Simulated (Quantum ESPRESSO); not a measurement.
**MoS₂: 7 runs along one coordinate**

System: MoS₂ (R-3m, 3 atoms in the cell).
Method: Kohn-Sham DFT of a periodic cell, PBEsol, GBRV 1.5 PBEsol, no spin polarisation (Quantum ESPRESSO 7.5).

The 7 runs differ only in the geometry, by an even scaling of the cell at fixed fractional positions. The structure derives from an entry of the Crystallography Open Database.

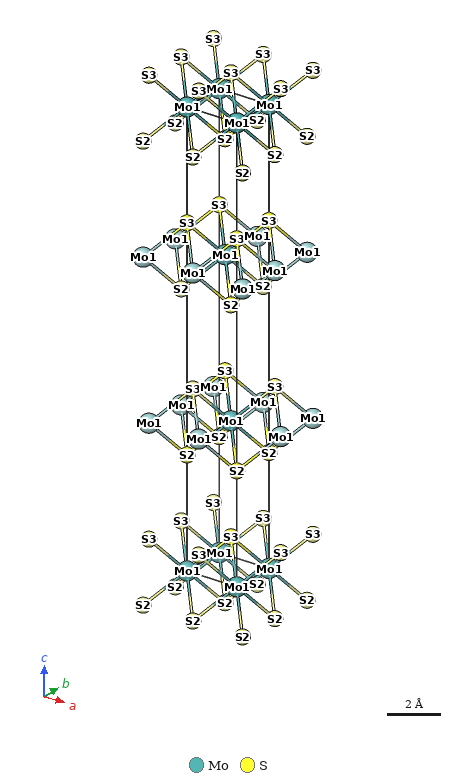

Figure 1. The structure of run 4 (ball-and-stick view of the cell 3 times as large as that of the calculation, set on its symmetry axes, seen slightly off an axis; neighbours outside the cell are drawn fainter; atoms are numbered from 1 in the order of the input). An atom can appear more than once, as a periodic image.

### Input of run 4
```
&CONTROL
  calculation = 'scf'
  prefix = 'pwscf'
  outdir = './tmp'
  pseudo_dir = './pseudo'
  tprnfor = .true.
  tstress = .true.
  disk_io = 'low'
/
&SYSTEM
  ibrav = 0
  celldm(1) = 8
  nat = 3
  ntyp = 2
  ecutwfc = 45
  ecutrho = 360
  nbnd = 20
  occupations = 'smearing'
  smearing = 'fd'
  degauss = 0.00367493
/
&ELECTRONS
  conv_thr = 6d-10
  electron_maxstep = 120
  mixing_beta = 0.5
/
ATOMIC_SPECIES
Mo    95.9500 mo_pbesol_v1.uspp.F.UPF
S     32.0600 s_pbesol_v1.4.uspp.F.UPF
CELL_PARAMETERS alat
  0.3745200963243   0.2162292784297   1.4444586191328
 -0.3745200963243   0.2162292784297   1.4444586191328
  0.0000000000000  -0.4324585568594   1.4444586191328
ATOMIC_POSITIONS crystal
Mo     0.0000000000    0.0000000000    0.0000000000
S      0.2500000000    0.2500000000    0.2500000000
S      0.7500000000    0.7500000000    0.7500000000
K_POINTS automatic
10 10 10 0 0 0
```

### File pp_density.in of run 4
```
&INPUTPP
  prefix = 'pwscf'
  outdir = './tmp'
  filplot = 'density.dat'
  plot_num = 0
/
&PLOT
  nfile = 1
  filepp(1) = 'density.dat'
  iflag = 3
  output_format = 6
  fileout = 'density.cube'
/
```

### File pp_potential.in of run 4
```
&INPUTPP
  prefix = 'pwscf'
  outdir = './tmp'
  filplot = 'potential.dat'
  plot_num = 11
/
&PLOT
  nfile = 1
  filepp(1) = 'potential.dat'
  iflag = 3
  output_format = 6
  fileout = 'potential.cube'
/
```

Command:
```bash
OMP_NUM_THREADS=1 mpirun -n 2 pw.x -nk 2 -in pw.in > pw.out
OMP_NUM_THREADS=1 mpirun -n 1 pp.x -in pp_density.in > pp_density.out
OMP_NUM_THREADS=1 mpirun -n 1 pp.x -in pp_potential.in > pp_potential.out
```

Lattice vectors (Å) and fractional positions of run 4:
```
   1.585500    0.915389    6.114997
  -1.585500    0.915389    6.114997
   0.000000   -1.830778    6.114997
Mo  0.000000  0.000000  0.000000
S   0.250000  0.250000  0.250000
S   0.750000  0.750000  0.750000
```

Run 5 has the same physical settings and fractional positions; its lattice vectors (Å) are:
```
   1.596000    0.921451    6.155495
  -1.596000    0.921451    6.155495
   0.000000   -1.842902    6.155495
```

### Results, with one run withheld

```csv
run,volume per atom (Å³),"free energy per atom, from the lowest run given (meV)",pressure (GPa)
1,16.685,52.65,13.60
2,17.040,26.79,9.51
3,17.395,9.53,5.84
4,17.750,0.00,2.53
5,18.105,?,?
6,18.460,1.13,−3.12
7,18.815,10.46,−5.53
```

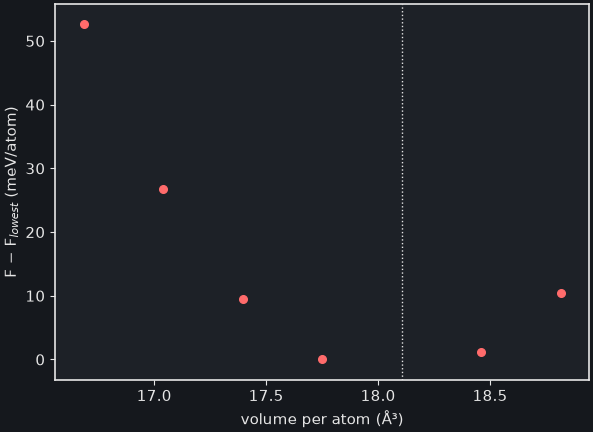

Figure 2. Free energy per atom of the runs given; the dotted line marks run 5.

Fit the runs given and predict run 5.

A cubic polynomial in V^(−2/3) (the Birch–Murnaghan form), fitted to the 6 runs given, misses them by under 0.01 meV per atom. With x = V^(−2/3) − 0.14743 Å⁻², it reads F = 1.6157 + 3850.1 x + 8.8093e+05 x² + 1.0432e+06 x³ (meV per atom). At run 5 it gives −2.57 meV per atom, and the run itself gives −2.57. The slope of the fit gives a pressure −dF/dV of −0.30 GPa there, and the run prints −0.45 GPa. The two needn't agree exactly: the fit is approximate, and the printed stress carries an error of its own. The fit has its minimum at 18.067 Å³ per atom, where V d²F/dV² gives 145 GPa. Cell shape and fractional positions are held, so this is the stiffness under even scaling; the relaxed bulk modulus wasn't computed and can be far lower in a crystal of layers, chains or molecules like this one.

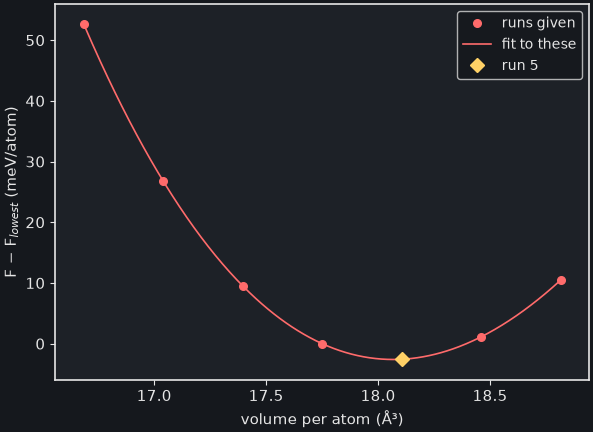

Figure 3. The fit and the withheld run.

### Some lines of the output (run 5)
```
[...]
     number of k points=   116  Fermi-Dirac smearing, width (Ry)=  0.0037
     total energy              =    -187.49360087 Ry
     total energy              =    -187.49426108 Ry
     total energy              =    -187.50885044 Ry
     total energy              =    -187.51449560 Ry
     total energy              =    -187.51459263 Ry
     total energy              =    -187.51460463 Ry
     total energy              =    -187.51460607 Ry
     total energy              =    -187.51460609 Ry
     the Fermi energy is    10.8943 ev
!    total energy              =    -187.51460609 Ry
     The total energy is F=E-TS. E is the sum of the following terms:
     Computing stress (Cartesian axis) and pressure
          total   stress  (Ry/bohr**3)                   (kbar)     P=       -4.48
```

Time and hardware: 7 timed runs behind this (PBEsol single point; inputs of 3 atoms) took 2.1 to 2.2 min of wall time each (median 2.2 min), on 2 MPI ranks of Arm Neoverse V2. The hosts were shared with other jobs.
